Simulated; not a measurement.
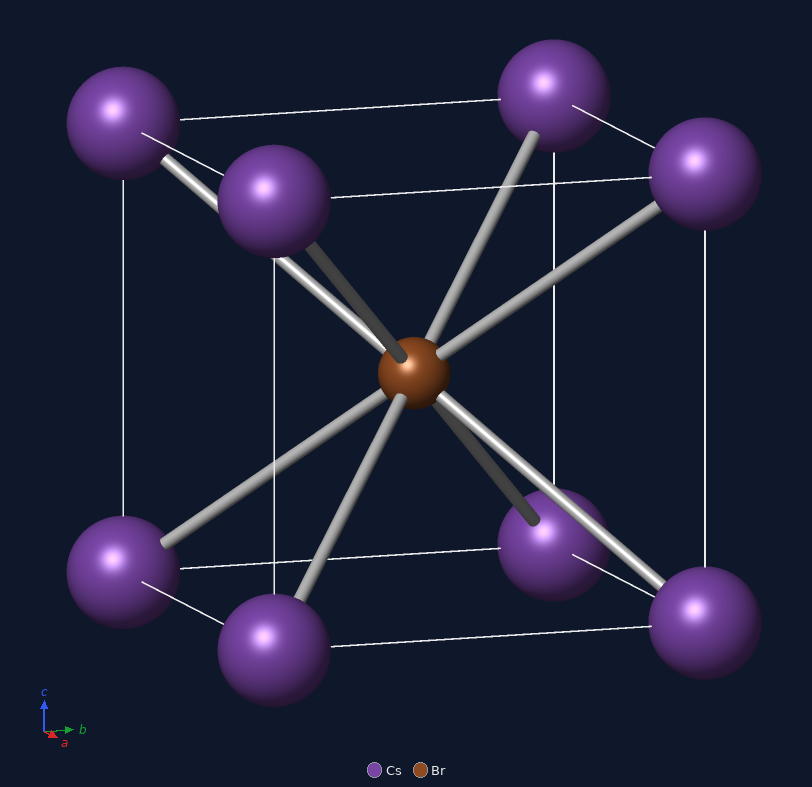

Drawn in the ball-and-stick manner and seen slightly off an axis. Atoms at the boundary of the conventional unit cell (the box) are drawn once for each face, edge or corner they touch.

Bond cut-offs: Br–Cs up to 4.73 Å (cut-off distances).

### Count the atoms and give the formula.

CsBr. The cell holds 1 Cs, 1 Br, counting shared atoms by their share.

### Which Bravais lattice does it have?

Primitive cubic.

### What are the neighbours of Br?

Eight Cs in a cubic arrangement.

### What extended units do the bonds make?

The bonds build a three-dimensional framework.

The structure was taken from a structure based on an entry of the Crystallography Open Database. The cell was then strained or its atoms displaced on purpose. An electronic-structure calculation with the program was run on it.

Run time: a run of the PBE single point behind this (2 atoms in its input) took 1.9 s of wall time on one thread of Arm Neoverse V1. The host was shared, and the program was a development build.
